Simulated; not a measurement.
## Geometry relaxation, with input and output: PbTe

System: PbTe (Fm-3m, 2 atoms in the cell).
Method: DFT PBEsol, scalar-relativistic, plane waves, PAW, no spin polarisation.

The structure derives from a Materials Project entry. Figures and captions count atoms from 1; the log counts them from 0 in places.

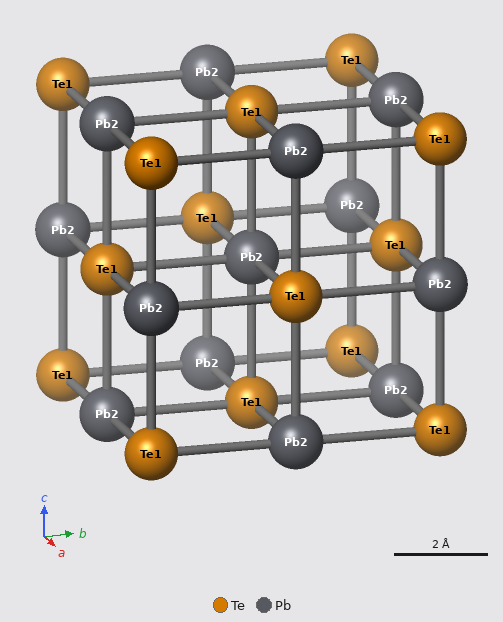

*The starting structure (ball-and-stick view of the cell 4 times as large as that of the calculation, set on its symmetry axes, seen slightly off an axis; atoms are numbered from 1 in the order of the input).*

Near neighbours in the crystal (not all of them lie inside the picture): Te has 6 Pb at 3.27 Å; Pb has 6 Te at 3.27 Å.

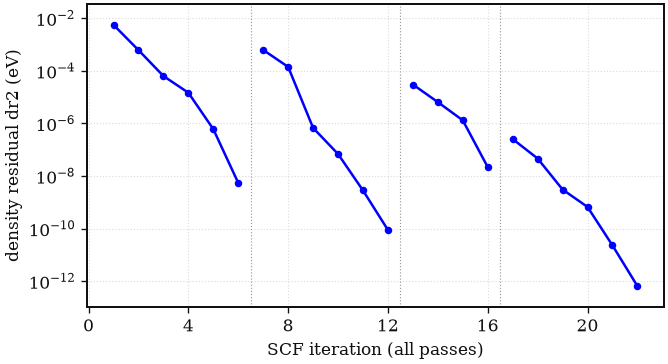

*Convergence of the self-consistent field: density residual dr2 against the SCF iteration. The dotted lines part the SCF passes of the relaxation: geometry steps, rejected trials and re-solves on a re-selected basis.*

The passes take 6, 6, 4 and 6 iterations.

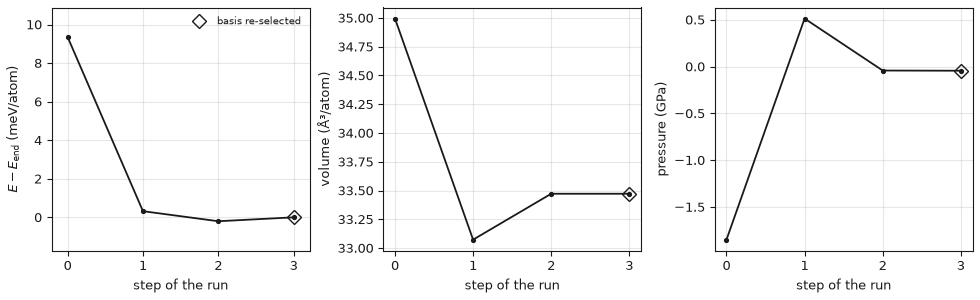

*Progress of the relaxation, step by step (the first geometry is step 0 here and step 1 in the log).*

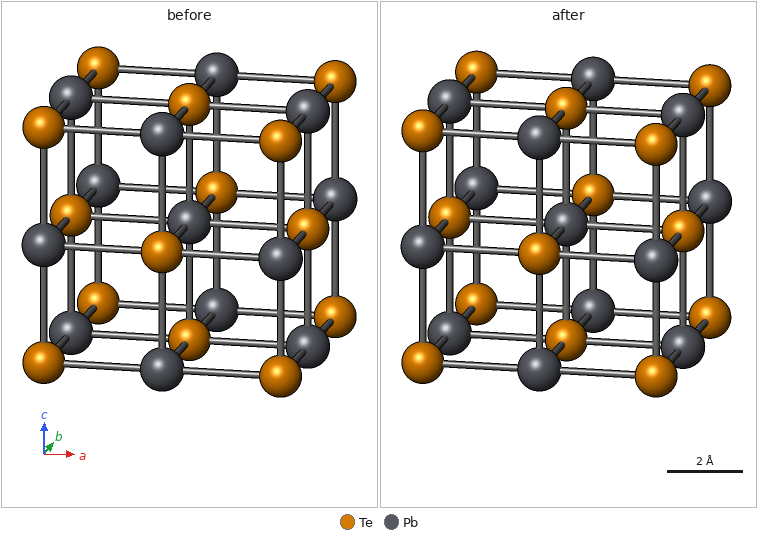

*Before (left) and after (right) the relaxation, at one scale (ball-and-stick view of the cell 4 times as large as that of the calculation, set on its symmetry axes, seen slightly off an axis).*

The energy falls by 9.6 meV per atom in 2 geometry steps. All forces vanish by symmetry, so only the cell relaxes. The pressure goes from −1.85 to −0.04 GPa. The atoms keep their places relative to the cell (all moves are under 0.005 Å). The volume changes by −4.4 %, with a = b = c 6.542 → 6.446 Å (−1.5 %). Among the contacts that change: Te1–Pb2 3.271 → 3.223 Å. The space group stays Fm-3m (No. 225). A last SCF at the same geometry on a re-selected plane-wave basis shifts the energy by +0.2 meV per atom. (Atoms are counted from 1 in the order of the input.)

These pictures come from the run below.

**Input file**
```yaml
crystal:
  lattice:
    - [0.0, 3.2708968051, 3.2708968051]
    - [3.2708968051, 0.0, 3.2708968051]
    - [3.2708968051, 3.2708968051, 0.0]
  atoms:
    - { symbol: Te, position: [0.0, 0.0, 0.0] }
    - { symbol: Pb, position: [0.5, 0.5, 0.5] }
basis:
  ecutwfc: 420
kpoints:
  mp_grid: { grid: [6, 6, 6] }
hamiltonian:
  xc: pbesol
scf:
  occupations: { method: gaussian, width: 0.02 }
output:
  forces: true
  stress: true
  eigenvalues: true
relax:
  adjacent_minimum: "off"
  f_tol: 0.005
  max_steps: 80
  cell: { stress_tol: 0.05 }
```

Run as:
```bash
dft run input.yaml --threads 8 --pin off --max-ram 16384MiB --backend cpu --events-out ev --progress --plain --runs-dir out
```

**Log**
```
Engine: dft, aarch64-unknown-linux-gnu
Pseudopotentials: kind: paw
Pseudopotential: Te, paw, valence charge 16, recommended cutoff 420 eV (normal), Te.paw
Pseudopotential: Pb, paw, valence charge 14, recommended cutoff 420 eV (normal), Pb.paw
Functional definition: PBEsol
  exchange = pbesol_x
  correlation = pbesol_c
Crystal: 2 atoms, lattice volume = 69.989 Å³
Basis set: ecut = 420 eV, 1363 PW (Γ), exchange–correlation on 64×64×64 points (8 copies of the dense FFT grid, shifted against one another)
Bands: 19, of which v1, the nominal top of the filled ones, is band 15 counted from 1 (14 counted from 0)
Symmetry: 48 space group operations
Space group: Fm-3m (ITA 225), of the structure as read, at distance tolerance 4.1e-5 Å
k-points: 16 of 216
Non-local potential: Te, projectors of the file, l = 0: 2, l = 1: 2, l = 2: 2, l = 3: 2
Non-local potential: Pb, projectors of the file, l = 0: 2, l = 1: 2, l = 2: 2, l = 3: 2
PAW form: soft (Blöchl's): semilocal exchange-correlation on the pseudo side does not see the compensation charge
PAW frozen core: Te, regenerated for the run's functional, and the local potential with it (the file was generated under x = pbe(κ = 0.804, μ = 0.2195149727645171), c = pbe(β = 0.06672455060314922))
PAW frozen core: Pb, regenerated for the run's functional, and the local potential with it (the file was generated under x = pbe(κ = 0.804, μ = 0.2195149727645171), c = pbe(β = 0.06672455060314922))
PAW one-centre angular grid: Te, 590 points (default); XC on 64 Gauss nodes
PAW one-centre angular grid: Pb, 590 points (default); XC on 64 Gauss nodes
Initial density: superposition of atomic densities (neutral atoms: chi_scale 0, normalization atom), corrected by the library's trained network
Initial wavefunctions: pseudopotential atomic-orbital guess
Functional: x = pbesol(κ = 0.804, μ = 0.12345679012345678), c = pbesol(β = 0.046)
SCF iter   1: F=—  HF=-18657.175803 eV  |F-HF|=—  |Δ(HF+E_count)|=         —  Δρ=2.13e-3  dr2=5.59e-3  ethr=1.77e-3  ⟨swp⟩=6.9  Hψ=1582  notcnv=0
preconditioner: auto → none  [insulator: Δε(μ)=0.720 eV  Ē_g=14.537 eV  σ=0.020 eV  W_gap=1.00  n_scr=14 (ndim 8)  ℏωp=19.8 eV  f_vac=0.017  D(μ)=0.00/eV (n_scr^D=0)  ε∞_Penn≈2.9]
SCF iter   2: F=—  HF=-18657.172169 eV  |F-HF|=—  |Δ(HF+E_count)|=   3.63e-3  Δρ=8.61e-4  dr2=6.15e-4  ethr=1.86e-5  ⟨swp⟩=3.5  Hψ=763  notcnv=0
SCF iter   3: F=—  HF=-18657.172041 eV  |F-HF|=—  |Δ(HF+E_count)|=   1.28e-4  Δρ=3.25e-4  dr2=6.35e-5  ethr=2.05e-6  ⟨swp⟩=2.0  Hψ=471  notcnv=0
SCF iter   4: F=—  HF=-18657.172061 eV  |F-HF|=—  |Δ(HF+E_count)|=   2.00e-5  Δρ=1.55e-4  dr2=1.47e-5  ethr=2.12e-7  ⟨swp⟩=1.0  Hψ=304  notcnv=0
SCF iter   5: F=—  HF=-18657.172065 eV  |F-HF|=—  |Δ(HF+E_count)|=   4.55e-6  Δρ=3.20e-5  dr2=6.04e-7  ethr=4.89e-8  ⟨swp⟩=2.1  Hψ=364  notcnv=0
SCF iter   6: F=-18657.172065 eV  HF=-18657.172065 eV  |F-HF|=1.88e-9  |Δ(HF+E_count)|=   1.90e-7  Δρ=3.26e-6  dr2=5.45e-9  ethr=3.33e-10  ⟨swp⟩=6.2  Hψ=1461  notcnv=0
SCF 1 converged in 6 iterations: F = -18657.172065 eV  dr2 = 5.45e-9
  greatest PAW one-centre occupation: 0.998 electrons in one spin orbital (limit 2), on the Te atom at site 0 (counted from 0), in its partial waves of l = 2
relax step   1: F+E_penalty+E_count = -18657.17206541 eV  Δ(F+E_penalty+E_count) = +0.000e0 eV  max|allowed force component| = 9.736e-29 eV/Å  Δτ_max = 0.0000 Å  P = -1.849 GPa  Ω = 69.989 Å³  (6 SCF iters, dr2 threshold 1.00e-7 eV, accepted)
Crystal: 2 atoms, lattice volume = 66.146 Å³
Basis set: ecut = 420 eV, 1291 PW (Γ), exchange–correlation on 64×64×64 points (8 copies of the dense FFT grid, shifted against one another)
Initial density: handed on by an earlier stage of this run
Initial wavefunctions: those handed on with the density
iter 1 solved again at ethr=2.34e-6 eV; its pass at ethr=3.10e-3 eV (dr2=7.02e-4 eV) is discarded
SCF iter   1: F=—  HF=-18657.190151 eV  |F-HF|=—  |Δ(HF+E_count)|=         —  Δρ=8.73e-4  dr2=6.23e-4  ethr=2.34e-6  ⟨swp⟩=2.8  Hψ=2224  notcnv=0
preconditioner: auto → none  [insulator: Δε(μ)=0.620 eV  Ē_g=14.724 eV  σ=0.020 eV  W_gap=1.00  n_scr=14 (ndim 8)  ℏωp=20.4 eV  f_vac=0.005  D(μ)=0.00/eV (n_scr^D=0)  ε∞_Penn≈2.9]
SCF iter   2: F=—  HF=-18657.190126 eV  |F-HF|=—  |Δ(HF+E_count)|=   2.49e-5  Δρ=4.13e-4  dr2=1.41e-4  ethr=2.08e-6  ⟨swp⟩=1.0  Hψ=304  notcnv=0
SCF iter   3: F=—  HF=-18657.190136 eV  |F-HF|=—  |Δ(HF+E_count)|=   1.00e-5  Δρ=3.24e-5  dr2=6.74e-7  ethr=4.70e-7  ⟨swp⟩=2.0  Hψ=360  notcnv=0
iter 4 did not close the SCF: its close was put off for the readings that it lacked (scf_convergence_deferred on its scf_iter line)
SCF iter   4: F=-18657.190136 eV  HF=-18657.190136 eV  |F-HF|=6.15e-9  |Δ(HF+E_count)|=   3.26e-8  Δρ=1.44e-5  dr2=6.86e-8  ethr=2.25e-9  ⟨swp⟩=2.0  Hψ=464  notcnv=0
iter 5 did not close the SCF: its close was put off for the readings that it lacked (scf_convergence_deferred on its scf_iter line)
SCF iter   5: F=-18657.190136 eV  HF=-18657.190136 eV  |F-HF|=6.40e-10  |Δ(HF+E_count)|=   7.12e-9  Δρ=2.62e-6  dr2=2.82e-9  ethr=2.29e-10  ⟨swp⟩=2.0  Hψ=426  notcnv=0
SCF iter   6: F=-18657.190136 eV  HF=-18657.190136 eV  |F-HF|=1.82e-11  |Δ(HF+E_count)|=  1.96e-10  Δρ=3.88e-7  dr2=8.83e-11  ethr=9.39e-12  ⟨swp⟩=2.0  Hψ=1038  notcnv=0
SCF 2 converged in 6 iterations: F = -18657.190136 eV  dr2 = 8.83e-11
relax step   2: F+E_penalty+E_count = -18657.19013599 eV  Δ(F+E_penalty+E_count) = -1.807e-2 eV  max|allowed force component| = 5.072e-28 eV/Å  Δτ_max = 0.0000 Å  P = +0.513 GPa  Ω = 66.146 Å³  energy of the carried Pulay correction = +5.266e-4 eV  (6 SCF iters, dr2 threshold 2.00e-7 eV, accepted)
Crystal: 2 atoms, lattice volume = 66.944 Å³
iter 1 solved again at ethr=1.83e-7 eV; its pass at ethr=3.10e-3 eV (dr2=5.49e-5 eV) is discarded
SCF iter   1: F=—  HF=-18657.191178 eV  |F-HF|=—  |Δ(HF+E_count)|=         —  Δρ=1.90e-4  dr2=3.02e-5  ethr=1.83e-7  ⟨swp⟩=3.0  Hψ=2061  notcnv=0
preconditioner: auto → none  [insulator: Δε(μ)=0.649 eV  Ē_g=14.684 eV  σ=0.020 eV  W_gap=1.00  n_scr=14 (ndim 8)  ℏωp=20.3 eV  f_vac=0.011  D(μ)=0.00/eV (n_scr^D=0)  ε∞_Penn≈2.9]
SCF iter   2: F=—  HF=-18657.191178 eV  |F-HF|=—  |Δ(HF+E_count)|=   3.65e-7  Δρ=8.88e-5  dr2=6.46e-6  ethr=1.01e-7  ⟨swp⟩=1.1  Hψ=305  notcnv=0
SCF iter   3: F=—  HF=-18657.191179 eV  |F-HF|=—  |Δ(HF+E_count)|=   1.36e-6  Δρ=3.14e-5  dr2=1.31e-6  ethr=2.15e-8  ⟨swp⟩=2.9  Hψ=461  notcnv=0
SCF iter   4: F=-18657.191179 eV  HF=-18657.191179 eV  |F-HF|=9.39e-10  |Δ(HF+E_count)|=   3.95e-7  Δρ=7.49e-6  dr2=2.18e-8  ethr=6.67e-10  ⟨swp⟩=4.6  Hψ=1533  notcnv=0
SCF 3 converged in 4 iterations: F = -18657.191179 eV  dr2 = 2.18e-8
relax step   3: F+E_penalty+E_count = -18657.19117897 eV  Δ(F+E_penalty+E_count) = -1.043e-3 eV  max|allowed force component| = 4.677e-29 eV/Å  Δτ_max = 0.0000 Å  P = -0.042 GPa  Ω = 66.944 Å³  energy of the carried Pulay correction = +4.132e-4 eV  (4 SCF iters, dr2 threshold 2.00e-7 eV, accepted)
Initial wavefunctions: pseudopotential atomic-orbital guess (no wavefunctions were taken with the density)
iter 1 solved again at ethr=2.22e-7 eV; its pass at ethr=3.10e-3 eV (dr2=6.67e-5 eV) is discarded
SCF iter   1: F=—  HF=-18657.190771 eV  |F-HF|=—  |Δ(HF+E_count)|=         —  Δρ=4.71e-5  dr2=2.54e-7  ethr=2.22e-7  ⟨swp⟩=3.5  Hψ=2473  notcnv=0
preconditioner: auto → none  [insulator: Δε(μ)=0.648 eV  Ē_g=14.684 eV  σ=0.020 eV  W_gap=1.00  n_scr=14 (ndim 8)  ℏωp=20.3 eV  f_vac=0.010  D(μ)=0.00/eV (n_scr^D=0)  ε∞_Penn≈2.9]
SCF iter   2: F=—  HF=-18657.190773 eV  |F-HF|=—  |Δ(HF+E_count)|=   2.32e-6  Δρ=2.19e-5  dr2=4.63e-8  ethr=8.46e-10  ⟨swp⟩=2.3  Hψ=550  notcnv=0
SCF iter   3: F=—  HF=-18657.190774 eV  |F-HF|=—  |Δ(HF+E_count)|=   5.74e-8  Δρ=4.22e-6  dr2=3.06e-9  ethr=1.54e-10  ⟨swp⟩=2.1  Hψ=527  notcnv=0
SCF iter   4: F=—  HF=-18657.190774 eV  |F-HF|=—  |Δ(HF+E_count)|=   2.40e-9  Δρ=9.81e-7  dr2=6.65e-10  ethr=1.02e-11  ⟨swp⟩=2.0  Hψ=464  notcnv=0
SCF iter   5: F=—  HF=-18657.190774 eV  |F-HF|=—  |Δ(HF+E_count)|=  8.00e-11  Δρ=3.11e-7  dr2=2.29e-11  ethr=2.22e-12  ⟨swp⟩=2.4  Hψ=453  notcnv=0
SCF iter   6: F=-18657.190774 eV  HF=-18657.190774 eV  |F-HF|=0.00e0  |Δ(HF+E_count)|=  1.82e-11  Δρ=4.84e-8  dr2=6.49e-13  ethr=1.00e-12  ⟨swp⟩=6.6  Hψ=1439  notcnv=0
SCF 4 converged in 6 iterations: F = -18657.190774 eV  dr2 = 6.49e-13
relax step   4: F+E_penalty+E_count = -18657.19077353 eV  Δ(F+E_penalty+E_count) = +4.054e-4 eV  max|allowed force component| = 3.001e-29 eV/Å  Δτ_max = 0.0000 Å  P = -0.044 GPa  Ω = 66.944 Å³  stress off target by 4.45e-2 GPa  SCF on the basis re-selected at this cell (its energy is not comparable with the rows above)  (6 SCF iters)
basis re-selected at this cell: Δ(F+E_penalty+E_count) = +4.054e-4 eV, ΔP = -0.002 GPa vs the last step (what re-selecting the basis moved, of the pressure what is left beyond the Pulay correction that the steps carried, after the strain that the cell walked since its last selection, with what the two solves' SCF thresholds leave and, on support functions, any second-order correction that the steps lacked; it is no measure of the basis error at this ecutwfc). This SCF's stress stands 4.45e-2 GPa from its target on what of the cell is left free (relax.cell.stress_tol is 5.00e-2 GPa) and its largest allowed force component is 3.00e-29 eV/Å (relax.f_tol is 5.00e-3 eV/Å): within both
SCF converged after 6 iterations
Free energy (F): -18657.190774 eV
Harris-Foulkes:  -18657.190774 eV  (|F-HF|=0.00e0)
Internal energy: -18657.190774 eV  (E = F + TS)
E sigma→0 (E₀):  -18657.190774 eV
Fermi energy:    8.983236 eV
--- Per-component energies (eV) ---
  E_band       = -317.257362
  E_kinetic    = 468.819659
  E_local      = -2377.613314  (includes V_loc(G=0)·N_el)
  E_nonlocal   = 44.293796
  E_hartree    = 1248.995144
  E_xc         = -342.851605
  E_vxc        = -237.397342  (∫ρ·V_xc dr)
  E_paw        = -14839.051008  (= ΣΔE_a)
  E_vpaw       = -713.350308  (= ΣTr[D̂ρ^β])
  E_aug_tail   = -0.000129  (compensation charges beyond the density's cutoff)
  E_ewald      = -2860.220249
  E_core_change = 0.436932  (= ΣΔE_core)
  E_smearing   = -0.000000  (= −TS)
  E_closure    = 0.000000  (closes the sum)
  Σ components = -18657.190774   (vs F -18657.190774, Δ=0.00e0)
--- Forces (eV/Å), atoms counted from 1 ---
  atom   1  Te    -0.00000000     0.00000000    -0.00000000
  atom   2  Pb     0.00000000     0.00000000    -0.00000000
  max |Σ_I F_I| component: 5.78e-29 eV/Å
--- Stress (GPa, compression-positive) ---
       -0.044471      -0.000000      -0.000000
       -0.000000      -0.044471      -0.000000
       -0.000000      -0.000000      -0.044471
  P = ⅓ Tr σ = -0.0445 GPa (-0.445 kbar)
--- Band table (eV; the first three rows and the last of 16) ---
  k-point 0: bands = ["-27.4771", "-27.4771", "-27.4710", "-27.4710", "-27.4710", "-8.0020", "-8.0020", "-7.9908", "-7.9908", "-7.9908", "-3.4451", "3.0626", "7.2908", "7.2908", "7.2908", "12.7218", "12.7218", "12.7218", "14.4192"]
  k-point 1: bands = ["-27.4770", "-27.4770", "-27.4710", "-27.4709", "-27.4709", "-8.0057", "-8.0057", "-7.9902", "-7.9868", "-7.9868", "-3.2061", "2.3189", "7.3628", "7.3628", "7.6876", "11.5128", "11.7767", "11.7767", "14.2318"]
  k-point 2: bands = ["-27.4769", "-27.4769", "-27.4708", "-27.4706", "-27.4706", "-8.0143", "-8.0143", "-7.9892", "-7.9776", "-7.9776", "-2.5530", "0.8992", "7.5796", "7.5796", "8.2654", "10.0561", "10.4743", "10.4743", "15.1787"]
  k-point 15: bands = ["-27.4773", "-27.4767", "-27.4710", "-27.4704", "-27.4701", "-8.0557", "-8.0000", "-7.9924", "-7.9736", "-7.9636", "-1.6182", "0.8052", "4.4149", "5.2506", "7.3795", "11.4387", "12.9035", "14.6365", "14.7018"]
--- Relaxed structure (3 steps of the walk, 3 accepted, 1 SCFs on fresh bases) ---
  F+E_penalty+E_count = -18657.19077353 eV   max|allowed force component| = 3.001e-29 eV/Å   (the final SCF, on the basis selected at the relaxed cell)
  cell:  # Å, volume = 66.9439 Å³
    - [-1.7833802115134564e-34, 3.2227524522843023, 3.2227524522843023]
    - [3.2227524522843023, -1.464919459457482e-34, 3.2227524522843023]
    - [3.2227524522843023, 3.2227524522843023, -2.73876246768138e-34]
  atoms:
    - { symbol: Te, position: [4.906732667674257e-36, -5.213403459543914e-36, -5.826745042979767e-36] }
    - { symbol: Pb, position: [0.5, 0.5, 0.5] }
```

**Trajectory as extended XYZ (Å, eV, eV/Å), 4 frames, from step=1 to step=4**
```
2
Lattice="0.0000 3.2709 3.2709 3.2709 0.0000 3.2709 3.2709 3.2709 0.0000" Properties=species:S:1:pos:R:3:forces:R:3 step=1 energy=-18657.17206 pressure_GPa=-1.85
Te    0.0000    0.0000    0.0000    0.0000   0.0000   0.0000
Pb    3.2709    3.2709    3.2709    0.0000   0.0000   0.0000
2
Lattice="0.0000 3.2099 3.2099 3.2099 0.0000 3.2099 3.2099 3.2099 0.0000" Properties=species:S:1:pos:R:3:forces:R:3 step=2 energy=-18657.19014 pressure_GPa=0.51
Te    0.0000    0.0000    0.0000    0.0000   0.0000   0.0000
Pb    3.2099    3.2099    3.2099    0.0000   0.0000   0.0000
2
Lattice="0.0000 3.2228 3.2228 3.2228 0.0000 3.2228 3.2228 3.2228 0.0000" Properties=species:S:1:pos:R:3:forces:R:3 step=3 energy=-18657.19118 pressure_GPa=-0.04
Te    0.0000    0.0000    0.0000    0.0000   0.0000   0.0000
Pb    3.2228    3.2228    3.2228    0.0000   0.0000   0.0000
2
Lattice="0.0000 3.2228 3.2228 3.2228 0.0000 3.2228 3.2228 3.2228 0.0000" Properties=species:S:1:pos:R:3:forces:R:3 step=4 energy=-18657.19077 pressure_GPa=-0.04
Te    0.0000    0.0000    0.0000    0.0000   0.0000   0.0000
Pb    3.2228    3.2228    3.2228    0.0000   0.0000   0.0000
```

**Results in brief**

| quantity | value |
| --- | --- |
| outcome | converged |
| space group (tolerance 0.01 Å) | Fm-3m (225) |
| electrons treated | 30 |
| free energy | −18657.1908 eV |
| Fermi energy | 8.983 eV |
| gap on the k-point mesh | 0.65 eV |
| pressure | −0.04 GPa |
| final volume | 66.94 Å³ |
| largest force (length of the vector) at the end | under 0.001 eV/Å |
| final cell | a = 4.558 Å, b = 4.558 Å, c = 4.558 Å, α = 60.00°, β = 60.00°, γ = 60.00° |
| hardware | 8 threads of Arm Neoverse V1, 24 GiB of memory available, shared host |
| wall time | 1.5 s (CPU time 8 s) |
| peak memory | 0.4 GiB |

**Remarks**

Spin–orbit coupling is left out, which matters for Pb.
